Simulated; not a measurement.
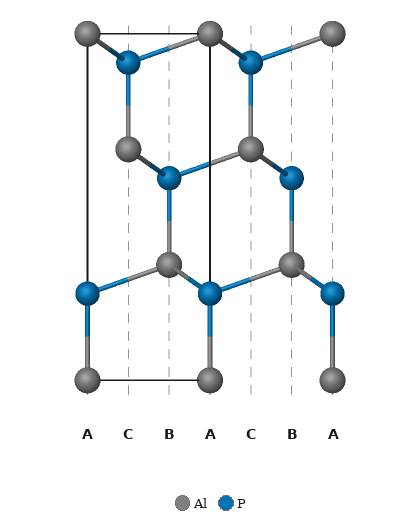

Projection along an edge of the hexagonal mesh, stacking direction [111] upwards. The dashed lines mark the three columns A (0, 0), B (1/3, 2/3) and C (2/3, 1/3). The box is the hexagonal cell of the face-centred cubic lattice. The sequence starts with the first layer at or above the cell's origin.

AlP. Coordinates: the end point of a relaxation with DFT, LDA, plane waves, PAW.

> List the layers of one repeat.

Al(A) – P(A) – Al(B) – P(B) – Al(C) – P(C) (six layers in 9.41 Å).

> How are the P layers alone stacked?

P layers alone: ABC, the cubic close-packed type.

> Which positions between or in the P layers do the other atoms fill?

Al: three tetrahedral sites (per hexagonal cell).

> What short polytype symbol fits?

Polytype symbol 3C, the symbol of a tetrahedral polytype (number of double layers in the repeat and lattice).

Run time: the LDA relaxation behind this (2 atoms in its input) took 1.9 s of wall time on 2 threads of AMD EPYC 7R13 (Zen 3), with a peak memory of 0.52 GiB. The host was shared, so the time is rough. The program was a development build.
